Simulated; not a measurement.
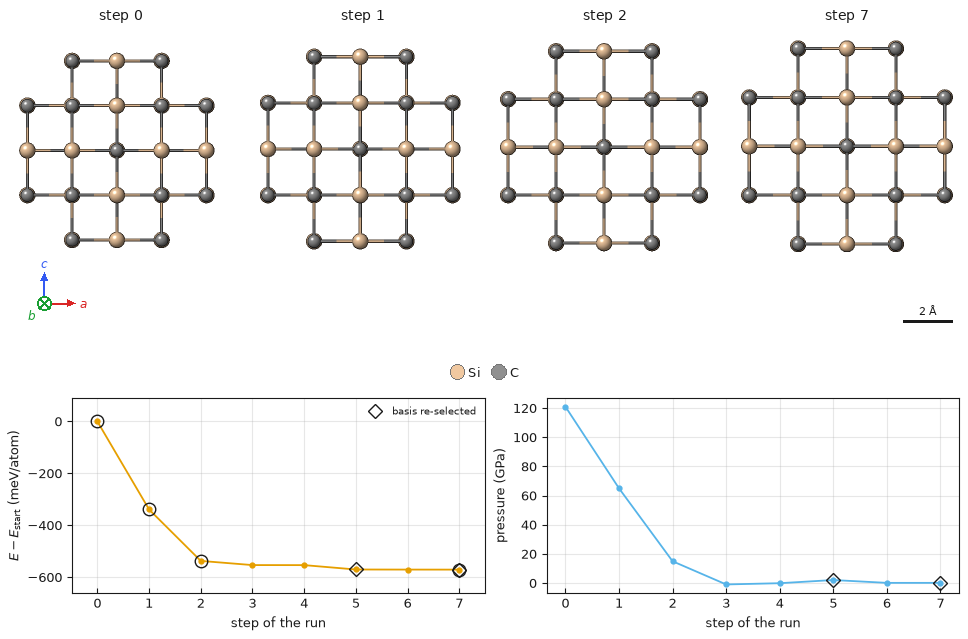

Frames of a relaxation of crystalline SiC (a generated structure, set up in Fm-3m) (coarse preliminary run), marked on the history of the run. Style: ball-and-stick. Shown: the conventional cell (4 times the calculation's cell), along the b axis. Lengths and directions refer to the drawn axes.

Case: Ti → Si on all its sites, cell and atoms relaxed.

Computed with DFT PBEsol, scalar-relativistic, plane waves, PAW. Set-up: plane-wave cutoff 420 eV; k-point mesh 10 × 10 × 10; occupations gaussian; smearing width 0.1 eV; no spin polarisation; cell and atoms relaxed; force threshold 0.05 eV/Å; at most 60 steps.

### What happens along the run?

Over 5 accepted moves (7 points after the start) the energy falls by 571 meV per atom. All forces vanish by symmetry, so only the cell relaxes. Pressure: 121.06 GPa at the start and 0.18 GPa at the end. The SCF was repeated twice at an unchanged geometry on a basis and grid sized afresh for the cell, which shifted the energy by 16.9 meV per atom at most. The atoms keep their places relative to the cell (all moves are under 0.005 Å). The drawn cell changes as follows: a = b = c 3.694 → 4.034 Å (+9.2 %); the volume changes by +30.2 %. Among the contacts that change: C–Si 1.847 → 2.017 Å. The space group stays Fm-3m (No. 225). Energy changes below include the shifts from bases selected anew. From step 0 to 1: volume +9.5 %, energy −339 meV per atom. From step 1 to 2: volume +12.4 %, energy −198 meV per atom. From step 2 to 7: volume +5.8 %, energy −33.6 meV per atom.

```json
{"step": "0", "E − E(0), meV/atom": "0.00", "pressure, GPa": "121.06", "volume, Å³/atom": "6.301", "note": ""}
{"step": "1", "E − E(0), meV/atom": "-338.95", "pressure, GPa": "65.04", "volume, Å³/atom": "6.899", "note": ""}
{"step": "2", "E − E(0), meV/atom": "-537.12", "pressure, GPa": "15.01", "volume, Å³/atom": "7.752", "note": ""}
{"step": "3", "E − E(0), meV/atom": "-553.20", "pressure, GPa": "-0.90", "volume, Å³/atom": "8.166", "note": ""}
{"step": "4", "E − E(0), meV/atom": "-553.35", "pressure, GPa": "-0.05", "volume, Å³/atom": "8.139", "note": ""}
{"step": "5", "E − E(0), meV/atom": "-570.20", "pressure, GPa": "2.12", "volume, Å³/atom": "8.139", "note": "same geometry, new basis"}
{"step": "6", "E − E(0), meV/atom": "-570.53", "pressure, GPa": "0.18", "volume, Å³/atom": "8.204", "note": ""}
{"step": "7", "E − E(0), meV/atom": "-570.68", "pressure, GPa": "0.18", "volume, Å³/atom": "8.204", "note": "same geometry, new basis"}
```

The PBEsol cell relaxation behind this (2 atoms in its input) took 2.8 s of wall time on one thread of Intel Xeon 6975P-C (Granite Rapids), with a peak memory of 0.31 GiB. Launch command: `dft run input.yaml --threads 1 --pin off --max-ram 2560MiB --backend cpu --events-out ev --progress --plain --runs-dir out`. The host was shared with other jobs. The program was a development build.
